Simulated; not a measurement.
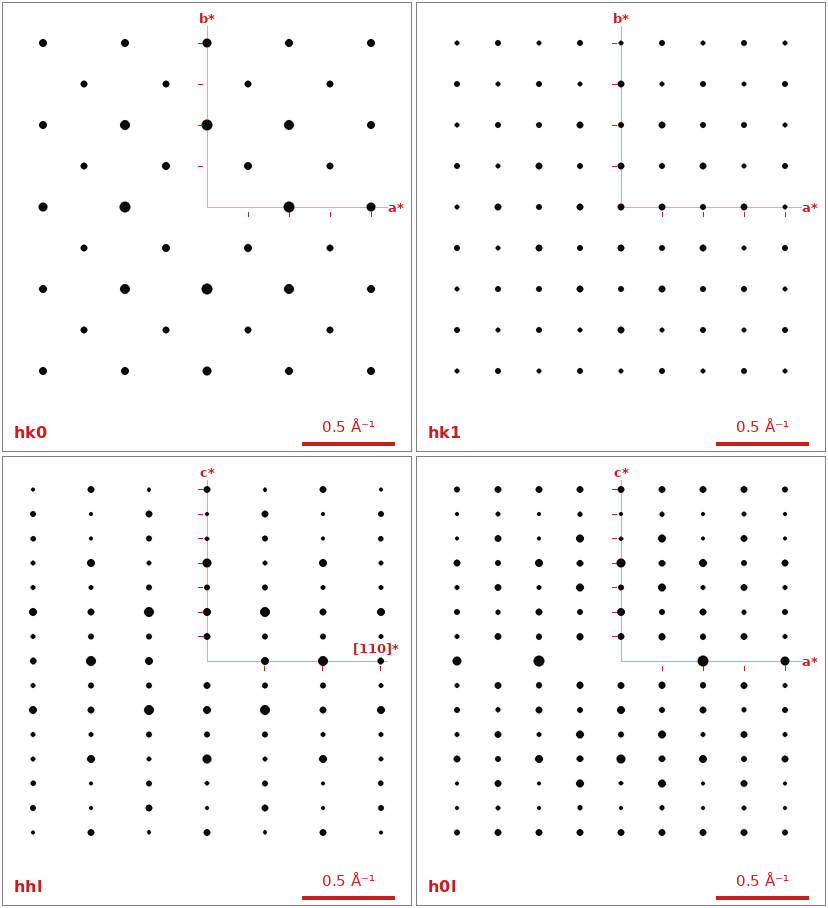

Simulated precession-type sections (X-rays; kinematic intensities, B = 0.5 Å²). The ticks mark integer indices of the conventional cell.

Read the reciprocal cell and give the direct cell.

Answer. a* = 0.223, b* = 0.223, c* = 0.133 Å⁻¹; the cell is tetragonal with a = 4.48 Å, c = 7.51 Å.

List the systematic absences.

Answer. Reflections are present only under these conditions. hkl: no condition; hk0: h + k = 2n; h0l: no condition; hhl: no condition; h00: h = 2n; 00l: no condition. The lattice is primitive (P).

Which space groups fit?

Answer. The intensities have Laue symmetry 4/mmm (the hk0 layer shows 4mm, hk1 shows 4mm). With these conditions only P4/nmm (No. 129) fits. The compound is CaMnSn. Structure: the input geometry of an electronic-structure calculation (not necessarily at equilibrium).

Cost: the calculation behind this (6 atoms in its input) took 29 s of wall time on 2 threads (processor not recorded). The program was a development build.
